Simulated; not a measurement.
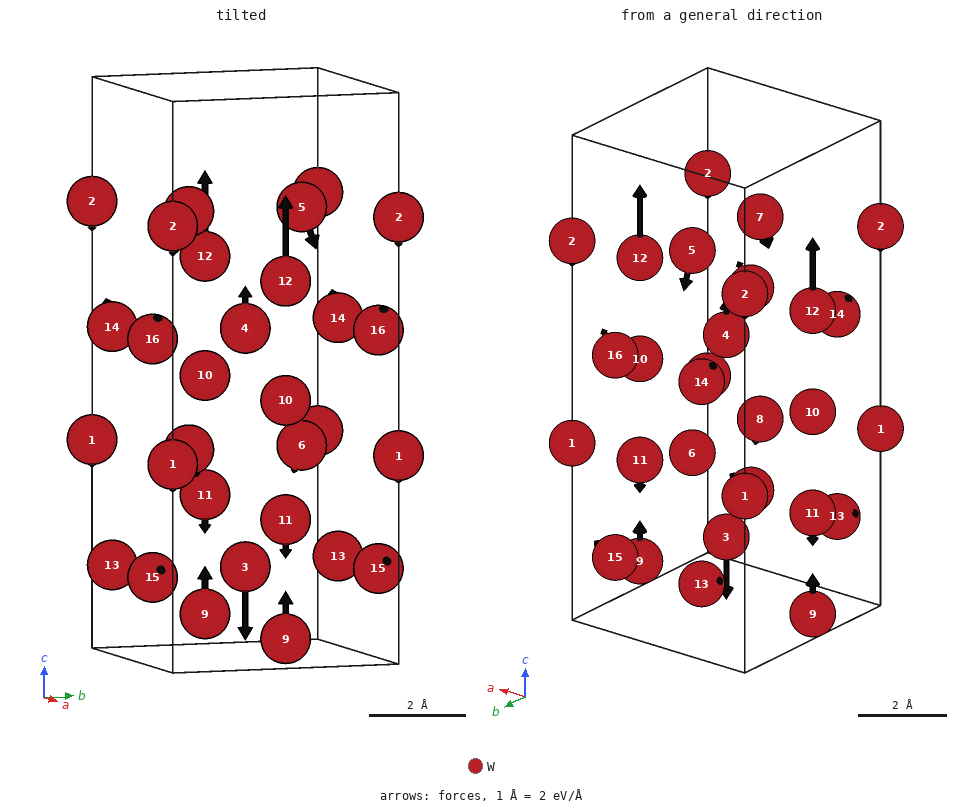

The crystal in a spheres-only representation, seen slightly off an axis and from a general direction. One simulation cell is framed, with atoms on its boundary repeated. The arrows are the computed forces on the atoms.

System: W. Computed with DFT PBEsol, scalar-relativistic, plane waves, PAW. Settings: 420 eV cutoff, k-mesh 8×8×4, Gaussian smearing of 0.15 eV, no spin polarisation.

**Could this be the end point of a relaxation?**

No. The atoms still feel forces of up to about 2.7 eV/Å, far above a usual threshold of 0.01 to 0.03 eV/Å.

**Name the atom under the greatest force.**

W12, about 2.7 eV/Å.

Its origin is a structure as deposited in the Crystallography Open Database. The crystal was then opened or pressed together across a cut. A calculation with the program used it as input.

Timing: the PBEsol single point behind this (16 atoms in its input) took 4.3 min (wall time) on 2 threads of Arm Neoverse V1, with a peak memory of 2.1 GiB. The host was shared with other jobs. The program was a development build.
